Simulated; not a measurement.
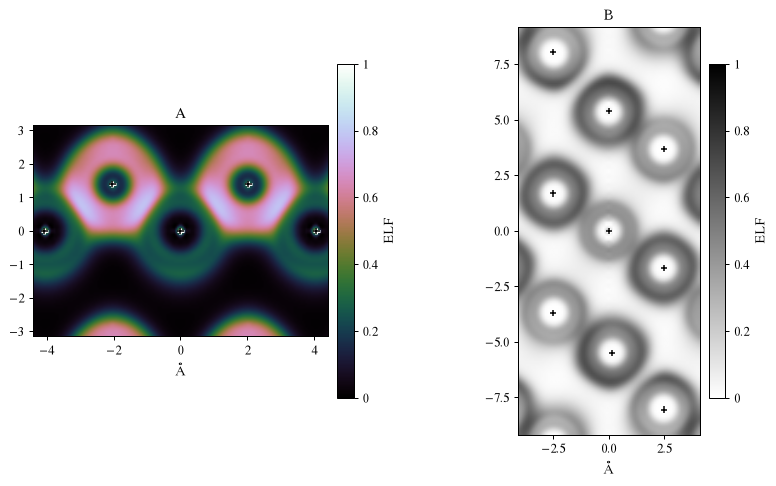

The ELF of 2 systems, each on a plane through atoms (crosses mark nuclei in the plane).

These are results of DFT PBE, scalar-relativistic, plane waves, PAW, not measurements.

System 1: GeSb4Te4, the (010) plane of the conventional cell. Space group Cm; a structure from a database of computed crystals, not necessarily the ambient phase; changed on purpose from its base cell (atom 8 (Te) moved -0.200 A towards its neighbour atom 4 (Sb) at 3.028 A); not relaxed (largest force 0.6 eV/Å).

System 2: GaAs, the (010) plane of the conventional cell. Space group I-4m2; changed on purpose from its base cell (strain +0.000 along x and y, -0.025 along z, atoms carried along).

```xyz
4
Lattice="2.8727 -2.8727 0.0000 2.8727 2.8727 0.0000 0.0000 0.0000 5.6017" Properties=species:S:1:pos:R:3 pbc="T T T"
Ga    0.0000    0.0000    0.0000
Ga    2.8727    0.0000    2.8009
As    1.4363   -1.4363    1.4004
As    1.4363    1.4363    4.2013
```

Q: Which map belongs to which system?

A: Panel A is system 2, GaAs: the plane holds Ga and As. Ga–As (2.47 Å): the ELF peaks at about 0.80 between the atoms; localised, covalent bonding. Panel B is system 1, GeSb4Te4: the plane holds Ge, Sb and Te. Ge–Te (3.01 Å): the ELF peaks at about 0.65 in the valence shell of Te, 1.3 Å from its nucleus, and is about 0.55 at the midpoint.

Time and hardware: of two timed runs behind this (PBE single point; inputs of 2 to 9 atoms), the shorter needed 11 s of wall time and the longer 3.3 min, on 2 threads of Intel Xeon at 2.5 GHz (Skylake/Cascade Lake). Launch command: `dft run input.yaml --threads 2 --pin off --max-ram 5120MiB --backend cpu --events-out ev --progress --plain --runs-dir out`. The hosts were shared, so the times are rough. The program was a development build.
